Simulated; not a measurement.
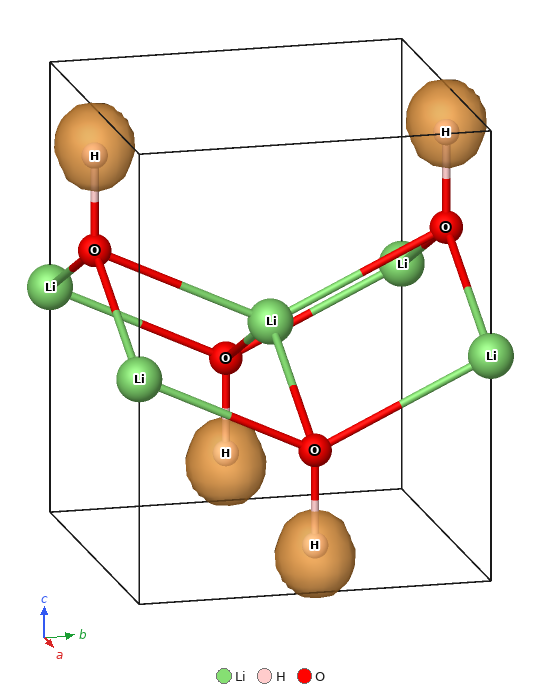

The picture shows: LiHO. Isosurface of the ELF at 0.9 (orange), seen slightly off an axis. Only the valence region is drawn (cores and ρ < 0.01 e/Å³ removed). Sticks mark near contacts.

Space group P4/nmm; a structure from a database of computed crystals, not necessarily the ambient phase.

The calculation used an electronic-structure code, DFT PBE, scalar-relativistic, plane waves, PAW.

In a PAW calculation such maps are meaningful between the atoms, not at the nuclei.

Question: What do the ELF domains correspond to?

Answer: The surface consists of two regions around hydrogen nuclei, counted in one cell of 6 atoms. Any copies at cell faces, edges or corners count once. Profiles from the grid: O–H (0.97 Å): the ELF climbs to about 1 towards the hydrogen, as it does in any bond to H (an ordinary covalent bond to hydrogen). Li–O (1.97 Å): the ELF peaks at about 0.85 in the valence shell of O, 0.6 Å from its nucleus, and falls to about 0 next to Li: a largely ionic contact.

The PBE cell relaxation behind this (6 atoms in its input) took 26 s of wall time on 2 threads of Intel Xeon Platinum 8488C (Sapphire Rapids), with a peak memory of 0.44 GiB. The host was shared with other jobs. The program was a development build.
